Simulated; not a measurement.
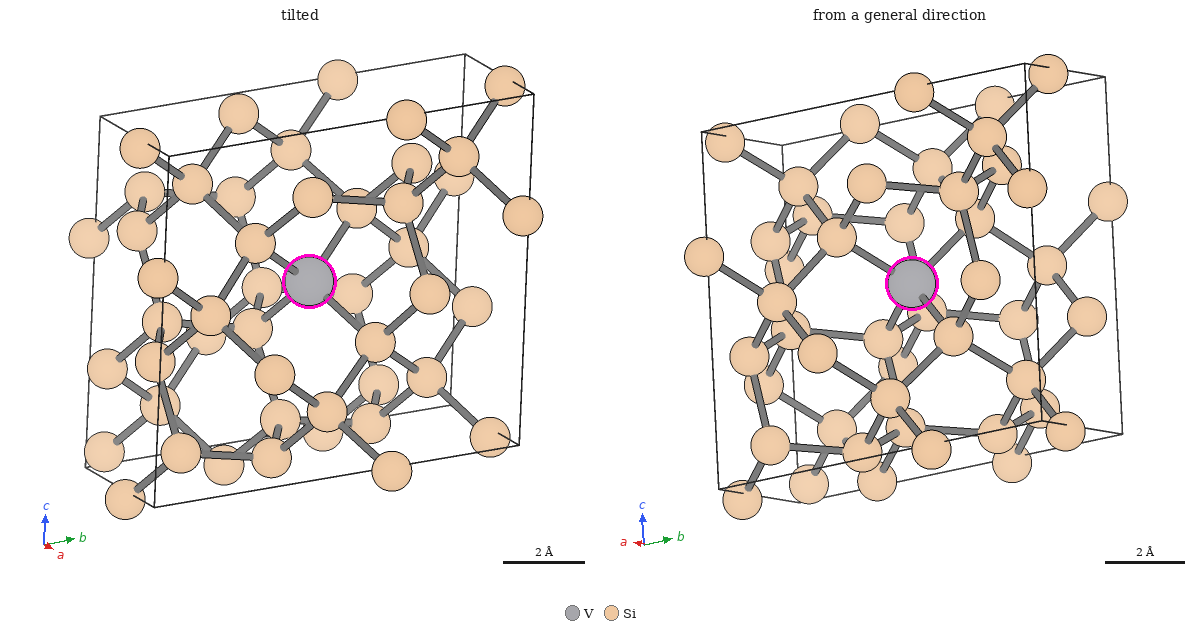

Ball-and-stick drawing of the structure, looking slightly off an axis and from a general direction. The edges of the supercell are marked. The host is Si, in a cell of 36 sites, and the cell carries a charge of +1. A ring marks the defect's site.

What imperfection does the supercell contain?

Vanadium on a silicon site (a substitutional impurity). It is bonded to four Si in a tetrahedral arrangement at about 2.4 Å.

Run with DFT PBE, scalar-relativistic, plane waves, PAW and these settings: a basis cut at 420 eV, 2×2×2 k-points, Gaussian smearing of 0.02 eV, collinear spins.

Is the defect spin-polarised?

No net moment in this solution.

The atoms were relaxed in the host's cell with DFT PBE, scalar-relativistic, plane waves, PAW.

The PBE relaxation behind this (36 atoms in its input) needed 87 s of wall time on 4 threads of Arm Neoverse V2, with a peak memory of 2 GiB. The machine was shared, and the program was a development build.
